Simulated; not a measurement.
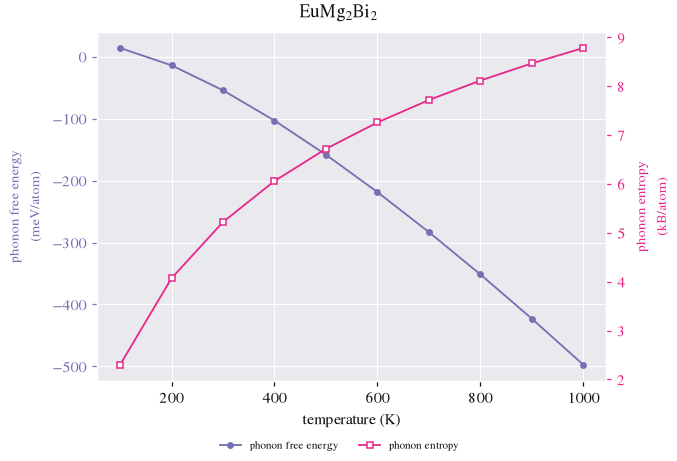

The plot gives the computed phonon free energy and phonon entropy against temperature for EuMg₂Bi₂, space group P-3m1 (No. 164).

Cell as given: a = 4.773 Å, b = 4.773 Å, c = 7.668 Å, α = 90.00°, β = 90.00°, γ = 120.00°; 5 atoms.

How it was computed, with an electronic-structure code: plane-wave density functional theory, PAW datasets, Gaussian smearing 0.15 eV: harmonic lattice thermodynamics at fixed volume from displacements in the supercell given; kB is Boltzmann's constant. Level: PBEsol, collinear spin, no spin-orbit coupling. The state reached is ferromagnetic.

- PAW set: soft_2
- wave cutoff: 420 eV
- symmetry use: detected
- k mesh of unit cell: 8×8×6
- supercell: (2, 2, 1)

Tabulate the plotted points.

| temperature (K) | phonon free energy (meV/atom) | phonon entropy (kB/atom) |
| --- | --- | --- |
| 100 | 14 | 2.299 |
| 200 | −14 | 4.070 |
| 300 | −54 | 5.220 |
| 400 | −103 | 6.059 |
| 500 | −158 | 6.717 |
| 600 | −219 | 7.257 |
| 700 | −283 | 7.716 |
| 800 | −351 | 8.114 |
| 900 | −423 | 8.466 |
| 1000 | −497 | 8.781 |

Keep in mind: a metal or a gap under 0.1 eV, low and unstable modes depend on mesh and smearing.

Time and hardware: the PBEsol phonon run behind this took 23 min of wall time on 4 threads of Arm Neoverse V2, with a peak memory of 6.1 GiB. Command: `dft run input.yaml --threads 4 --pin off --max-ram 7168MiB --backend cpu --events-out ev --progress --plain --runs-dir out`. The host was shared, so the time is rough. The program was a development build.
